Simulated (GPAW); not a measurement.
# Ti3GeC2 (P6_3/mmc) in GPAW: band structure with PBEsol

Aim: the band structure of Ti3GeC2 with PBEsol.

Everything below comes from runs of GPAW 26.7.0. Logs are shortened: lines on timing, memory, paths and dates and some standing lists are left out, and cuts for length are marked. The log counts tension as positive stress, the text compression.

### Step 1. The crystal as given

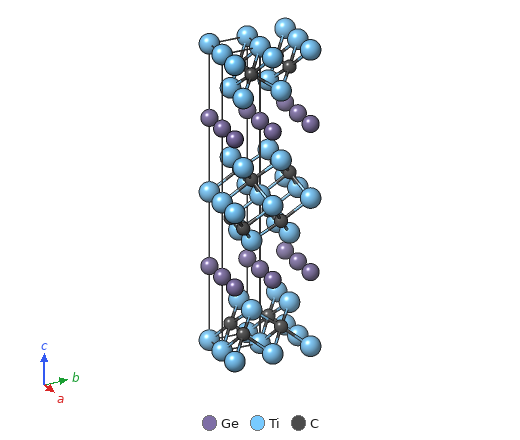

The structure, seen slightly off an axis (germanium purple, titanium blue, carbon dark grey).

The cell is a database's computed one.

### Step 2. Band structure, PBEsol

File run.py:

```python
from ase import Atoms
from ase.dft.bandgap import bandgap
from ase.io import write
from ase.units import GPa
from gpaw import GPAW, PW, setup_paths

setup_paths.insert(0, '.')

atoms = Atoms(['Ge', 'Ge', 'Ti', 'Ti', 'Ti', 'Ti', 'Ti', 'Ti', 'C', 'C', 'C', 'C'],
              cell=[[3.0923223034, 0.0, 0.0],
                    [-1.5461611517, 2.6780296715, 0.0],
                    [0.0, 0.0, 17.81360626]],
              scaled_positions=[[0.0, 0.0, 0.25],
                                [0.0, 0.0, 0.75],
                                [0.0, 0.0, 0.5],
                                [0.0, 0.0, 0.0],
                                [0.6666666667, 0.3333333333, 0.63299544],
                                [0.3333333333, 0.6666666667, 0.36700456],
                                [0.3333333333, 0.6666666667, 0.13299544],
                                [0.6666666667, 0.3333333333, 0.86700456],
                                [0.6666666667, 0.3333333333, 0.072022],
                                [0.3333333333, 0.6666666667, 0.927978],
                                [0.3333333333, 0.6666666667, 0.572022],
                                [0.6666666667, 0.3333333333, 0.427978]],
              pbc=True)

calc = GPAW(mode=PW(800),
            xc='PBEsol',
            kpts={'size': (7, 7, 1), 'gamma': True},
            occupations={'name': 'fermi-dirac', 'width': 0.05},
            nbands=85,
            convergence={'density': 1e-05, 'energy': 1e-05},
            maxiter=150,
            txt='gpaw.txt')
atoms.calc = calc
energy = atoms.get_potential_energy()
forces = atoms.get_forces()
stress = atoms.get_stress()
calc.write('gs.gpw')
write('result.traj', atoms)
print(f'Energy: {energy:.6f} eV')
print('Forces (eV/A):')
print(forces.round(4))
print('Stress (GPa):', (stress / GPa).round(3))
print('Fermi level:', round(calc.get_fermi_level(), 4), 'eV')
print(f'Gap: {bandgap(calc)[0]:.4f} eV, direct: {bandgap(calc, direct=True)[0]:.4f} eV')

path = atoms.cell.bandpath('GMKGALHA,LM,KH', npoints=60, eps=1e-4)
bs_calc = calc.fixed_density(kpts=path, symmetry='off', nbands=120,
                             convergence={'bands': 'CBM+6.0', 'eigenstates': 1e-6}, txt='bands.txt')
bs = bs_calc.band_structure()
bs.write('bs.json')
print(f'Gap on the path: {bandgap(bs_calc)[0]:.4f} eV')
```

Potentials or basis: PAW data sets generated in the run's folder for this functional, pw.

Launch:

```bash
gpaw-setup -f PBEsol C Ge Ti
OMP_NUM_THREADS=1 python run.py
```

gpaw.txt:

```text
__  _  _
 | _ |_)|_||  |
 |__||  | ||/\| - 26.7.0

Input parameters:
  mode=PW(ecut=800.0),
  convergence={'density': 1e-05, 'energy': 1e-05},
  kpts=MonkhorstPack(size=(7, 7, 1), gamma=True),
  maxiter=150,
  nbands=85,
  occupations=Occupations(name='fermi-dirac', width=0.05),
  xc=XC(name='PBEsol')

Diagonalizing LCAO Hamiltonian
Converting LCAO to pw mode

         C

            Ti

       Ge

            Ti
         C

       Ti
            C
         Ti

       Ge
         Ti

            C

       Ti

Atoms  # Å, Bohr magnetons
|    | symbol |         x |        y |         z |    initial magnetic moments |
|----|--------|-----------|----------|-----------|-----------------------------|
|  0 |     Ge |  0.000000 | 0.000000 |  4.453402 | ( 0.0000,  0.0000,  0.0000) |
|  1 |     Ge |  0.000000 | 0.000000 | 13.360205 | ( 0.0000,  0.0000,  0.0000) |
|  2 |     Ti |  0.000000 | 0.000000 |  8.906803 | ( 0.0000,  0.0000,  0.0000) |
|  3 |     Ti |  0.000000 | 0.000000 |  0.000000 | ( 0.0000,  0.0000,  0.0000) |
|  4 |     Ti |  1.546161 | 0.892677 | 11.275932 | ( 0.0000,  0.0000,  0.0000) |
|  5 |     Ti | -0.000000 | 1.785353 |  6.537675 | ( 0.0000,  0.0000,  0.0000) |
|  6 |     Ti | -0.000000 | 1.785353 |  2.369128 | ( 0.0000,  0.0000,  0.0000) |
|  7 |     Ti |  1.546161 | 0.892677 | 15.444478 | ( 0.0000,  0.0000,  0.0000) |
|  8 |      C |  1.546161 | 0.892677 |  1.282972 | ( 0.0000,  0.0000,  0.0000) |
|  9 |      C | -0.000000 | 1.785353 | 16.530635 | ( 0.0000,  0.0000,  0.0000) |
| 10 |      C | -0.000000 | 1.785353 | 10.189775 | ( 0.0000,  0.0000,  0.0000) |
| 11 |      C |  1.546161 | 0.892677 |  7.623832 | ( 0.0000,  0.0000,  0.0000) |

Unit cell  # Å
| periodic |         x |        y |         z |   lengths |     angles |
|----------|-----------|----------|-----------|-----------|------------|
|      yes |  3.092322 | 0.000000 |  0.000000 |  3.092322 |  90.000000 |
|      yes | -1.546161 | 2.678030 |  0.000000 |  3.092322 |  90.000000 |
|      yes |  0.000000 | 0.000000 | 17.813606 | 17.813606 | 120.000000 |

Number of symmetries: 12
Symmetry operations  # r_c * U_cc + t_c -> r_c
|    | kind |            matrix            |
|----|------|------------------------------|
|  0 |  σ   |  1, 1, 0,  0,-1, 0,  0, 0, 1 |
|  1 |  S6  |  1, 1, 0, -1, 0, 0,  0, 0,-1 |
|  2 |  E   |  1, 0, 0,  0, 1, 0,  0, 0, 1 |
|  3 |  C2  |  1, 0, 0, -1,-1, 0,  0, 0,-1 |
|  4 |  C2  |  0, 1, 0,  1, 0, 0,  0, 0,-1 |
|  5 |  C3  |  0, 1, 0, -1,-1, 0,  0, 0, 1 |
|  6 |  S6  |  0,-1, 0,  1, 1, 0,  0, 0,-1 |
|  7 |  σ   |  0,-1, 0, -1, 0, 0,  0, 0, 1 |
|  8 |  σ   | -1, 0, 0,  1, 1, 0,  0, 0, 1 |
|  9 |  i   | -1, 0, 0,  0,-1, 0,  0, 0,-1 |
| 10 |  C3  | -1,-1, 0,  1, 0, 0,  0, 0, 1 |
| 11 |  C2  | -1,-1, 0,  0, 1, 0,  0, 0,-1 |

BZ-sampling:
  Number of BZ points: 49
  Number of IBZ points: 8

  Monkhorst-Pack size: [7, 7, 1]
  Monkhorst-Pack shift: [0, 0, 0]

K-points  # in reciprocal-cell coordinates
|   |                                coordinates |     weight |
|---|--------------------------------------------|------------|
| 0 | (  0.00000000,   0.00000000,   0.00000000) | 0.02040816 |
| 1 | (  0.14285714,   0.00000000,   0.00000000) | 0.12244898 |
| 2 | (  0.28571429,  -0.14285714,   0.00000000) | 0.12244898 |
| 3 | (  0.28571429,   0.00000000,   0.00000000) | 0.12244898 |
| 4 | (  0.42857143,  -0.14285714,   0.00000000) | 0.24489796 |
| 5 | (  0.42857143,   0.00000000,   0.00000000) | 0.12244898 |
| 6 | (  0.42857143,   0.28571429,   0.00000000) | 0.12244898 |
| 7 | (  0.42857143,   0.42857143,   0.00000000) | 0.12244898 |

Plane wave coefficients: 7623
Cutoff: 800.0 eV

Spin-components: 1 (collinear spins)
Bands:           85
Projectors:      66
Spin-degeneracy: 2
Datatype:        complex128

Parallelization:
  kpt:    1
  domain: 1
  band:   1

Density:
  Valence electrons: 96.0
  Components: 1
  Grid points: [ 21  21 120]
  Charge: 0.0  # |e|

Potential:
  Grid points: [ 21  21 120]

species:
  Ge:
    name:    Germanium
    Z:       32.0
    valence: 4
    core:    28
    charge:  0.0  # [|e|]
    compensation charges:
      type: gauss
      rc: 0.32  # [Å]
      lmax: 2
    cutoffs:
      filter: 1.77  # [Å]
      core: 3.42  # [Å]
    projectors
    | kind |    occ | energy [eV] | rcut [Å] |
    |------|--------|-------------|----------|
    |   4s |  2.000 |     -11.738 |    1.005 |
    |   4p |  2.000 |      -3.898 |    1.005 |
    |    s |        |      15.473 |    1.005 |
    |    p |        |      23.314 |    1.005 |
    |    d |        |       0.000 |    1.005 |

    Using partial waves for Ge as LCAO basis

  Ti:
    name:    Titanium
    Z:       22.0
    valence: 12
    core:    10
    charge:  0.0  # [|e|]
    compensation charges:
      type: gauss
      rc: 0.38  # [Å]
      lmax: 2
    cutoffs:
      filter: 2.23  # [Å]
      core: 1.02  # [Å]
    projectors
    | kind |    occ | energy [eV] | rcut [Å] |
    |------|--------|-------------|----------|
    |   3s |  2.000 |     -62.441 |    1.270 |
    |   4s |  2.000 |      -4.477 |    1.270 |
    |   3p |  6.000 |     -38.776 |    1.058 |
    |   4p |  0.000 |      -1.449 |    1.058 |
    |   3d |  2.000 |      -4.275 |    1.058 |
    |    d |        |      22.937 |    1.058 |

    Using partial waves for Ti as LCAO basis

  C:
    name:    Carbon
    Z:       6.0
    valence: 4
    core:    2
    charge:  0.0  # [|e|]
    compensation charges:
      type: gauss
      rc: 0.20  # [Å]
      lmax: 2
    cutoffs:
      filter: 1.14  # [Å]
      core: 1.14  # [Å]
    projectors
    | kind |    occ | energy [eV] | rcut [Å] |
    |------|--------|-------------|----------|
    |   2s |  2.000 |     -13.648 |    0.635 |
    |   2p |  2.000 |      -5.232 |    0.635 |
    |    s |        |      13.563 |    0.635 |
    |    p |        |      21.979 |    0.635 |
    |    d |        |       0.000 |    0.635 |

    Using partial waves for C as LCAO basis

Reference energy: -257389.853624  # eV

eigensolver:
  PPCG
  Converge bands: occupied
  niter=2

density mixing:
  MSR1-Mixer
  Pratt-step length: 0.05
  Maximum mixing coefficient: 0.75
  Old densities: 10
  SVD Regularization: 0.005
  Good broyden scale: 1.0
  Trust region scale: 1.0
  Backstep threshold: 4.0
  History deletion threshold: 6.0
  Fourier metric: weight=20.0, sigma=0.015

occupation numbers:
  Fermi-Dirac:
    width: 0.0500  # eV

poisson solver:
  ecut: 6400.0  # eV

xc functional:
  name: PBEsol with 2 nearest neighbor stencil

convergence criteria:
[... 6 lines left out ...]
|iter     | |      energy | eigst |  dens |
|---------|-|-------------|-------|-------|
|iter:   1| | -114.714003 | +0.32 |       |
|iter:   2| | -109.833768 | -1.21 | -0.91 |
|iter:   3| | -105.068974 | -0.40 | -0.99 |
|iter:   4| | -102.913705 | -1.39 | -1.22 |
|iter:   5| | -102.689356 | -2.48 | -1.56 |
|iter:   6| | -102.731752 | -2.56 | -1.78 |
|iter:   7| | -102.724269 | -2.94 | -2.10 |
|iter:   8| | -102.720006 | -3.60 | -2.61 |
|iter:   9| | -102.719979 | -4.53 | -3.16 |
|iter:  10| | -102.720375c| -5.43 | -3.60 |
|iter:  11| | -102.719984c| -6.28 | -3.21 |
|iter:  12| | -102.719992c| -6.81 | -4.06 |
|iter:  13| | -102.719992c| -7.59c| -4.72 |
|iter:  14| | -102.719992c| -8.05c| -5.27c|

Converged in 14 steps
Energy contributions relative to reference atoms: (reference = -257389.853624)

Energy contributions:
  Kinetic:          94.824946
  Coulomb:         -97.707002
  Zero:              0.400324
  External:          0.000000
  Xc:             -100.218727
  Entropy:          -0.039066
  Spinorbit:         0.000000
  ----------------------------
  Free energy:    -102.739525
  Extrapolated:   -102.719992

dipole moment: (-20.008674, -34.656040, -57.054803)  # |e|*Ang

Fermi level: 9.735
Eigenvalues  # (at kpt = [0.000, 0.000, 0.000])
| band index |      eig [eV] | occ [0-2] |
|------------|---------------|-----------|
|          0 |       -46.792 |     2.000 |
|        ... |               |           |
|         36 |         6.873 |     2.000 |
|         37 |         7.024 |     2.000 |
|         38 |         7.286 |     2.000 |
|         39 |         8.027 |     2.000 |
|         40 |         8.027 |     2.000 |
|         41 |         8.073 |     2.000 |
[... 8 lines left out ...]
|         50 |        11.128 |     0.000 |
|         51 |        11.128 |     0.000 |
|        ... |               |           |
|         84 |        21.762 |     0.000 |

No gap
No difference between direct/indirect transitions

Forces  # eV/Ang
|        x |        y |        z |
|----------|----------|----------|
|  0.00000 |  0.00000 | -0.00027 |  # Ge   0
|  0.00000 |  0.00000 |  0.00027 |  # Ge   1
|  0.00000 |  0.00000 |  0.00000 |  # Ti   2
|  0.00000 |  0.00000 |  0.00000 |  # Ti   3
| -0.00000 | -0.00000 | -0.07630 |  # Ti   4
|  0.00000 |  0.00000 |  0.07630 |  # Ti   5
| -0.00000 |  0.00000 | -0.07529 |  # Ti   6
| -0.00000 |  0.00000 |  0.07529 |  # Ti   7
|  0.00000 |  0.00000 | -0.06387 |  # C    8
| -0.00000 | -0.00000 |  0.06387 |  # C    9
|  0.00000 |  0.00000 | -0.06422 |  # C   10
|  0.00000 |  0.00000 |  0.06422 |  # C   11

Stress tensor  # eV/Ang^3
|        x |         y |        z |
|----------|-----------|----------|
| 0.025671 | -0.000000 | 0.000000 |
| 0.000000 |  0.025671 | 0.000000 |
| 0.000000 |  0.000000 | 0.028268 |

# Writing to gs.gpw (mode='')
```

Wall time 17 min (1 thread of Arm Neoverse V1, shared host); peak memory 1.6 GiB.

What came out:

* Free energy: -102.7395 eV
* Pressure: -4.3 GPa
* Largest force: 0.076 eV/Å
* Band gap along the path: none (metal or under the smearing width)

Forces in eV/Å, atoms in the order of the input:
```
Ge   0.000  0.000  0.000
Ge   0.000  0.000  0.000
Ti   0.000  0.000  0.000
Ti   0.000  0.000  0.000
Ti   0.000  0.000 -0.076
Ti   0.000  0.000  0.076
Ti   0.000  0.000 -0.075
Ti   0.000  0.000  0.075
C    0.000  0.000 -0.064
C    0.000  0.000  0.064
C    0.000  0.000 -0.064
C    0.000  0.000  0.064
```

Levels at the corners of the path, in eV from the Fermi level:
```csv
point,band 44,band 45,band 46,band 47,band 48,band 49,band 50,band 51,band 52,band 53
Γ,-1.34,0.43,0.48,0.48,0.50,0.50,0.60,1.39,1.39,1.47
M,-2.01,-1.85,-1.78,-1.69,-1.61,1.37,1.45,1.53,1.91,1.94
K,-2.68,-2.22,-2.22,-2.08,-2.05,0.16,0.16,1.03,1.25,1.86
Γ,-1.34,0.43,0.48,0.48,0.50,0.50,0.60,1.39,1.39,1.47
A,-1.69,0.49,0.49,0.49,0.49,0.52,0.52,1.45,1.45,1.45
L,-2.06,-1.81,-1.81,-1.65,-1.65,1.47,1.47,1.57,1.57,2.11
H,-2.55,-2.25,-2.25,-2.06,-2.06,0.16,0.16,1.13,1.13,1.78
A,-1.69,0.49,0.49,0.49,0.49,0.52,0.52,1.45,1.45,1.45
L,-2.06,-1.81,-1.81,-1.65,-1.65,1.47,1.47,1.57,1.57,2.11
M,-2.01,-1.85,-1.78,-1.69,-1.61,1.37,1.45,1.53,1.91,1.94
K,-2.68,-2.22,-2.22,-2.08,-2.05,0.16,0.16,1.03,1.25,1.86
H,-2.55,-2.25,-2.25,-2.06,-2.06,0.16,0.16,1.13,1.13,1.78
```

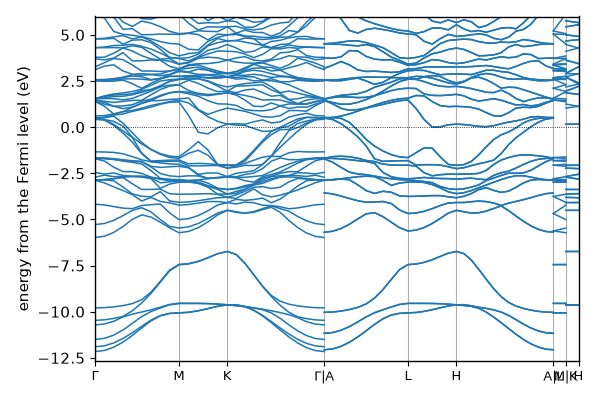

Bands along the path. Deeper bands lie below the picture.

### Step 3. For comparison

An earlier run on the cell as given: functional PBEsol; potentials or basis PAW data sets generated in the run's folder for this functional; cutoff 800 eV; basis pw; k mesh 10 × 10 × 2; occupations fermi-dirac, width 0.05 eV; no spin polarisation.

* Pressure: -4.4 GPa
* Largest force: 0.225 eV/Å
* Band gap on the k mesh: none (metal or under the smearing width)
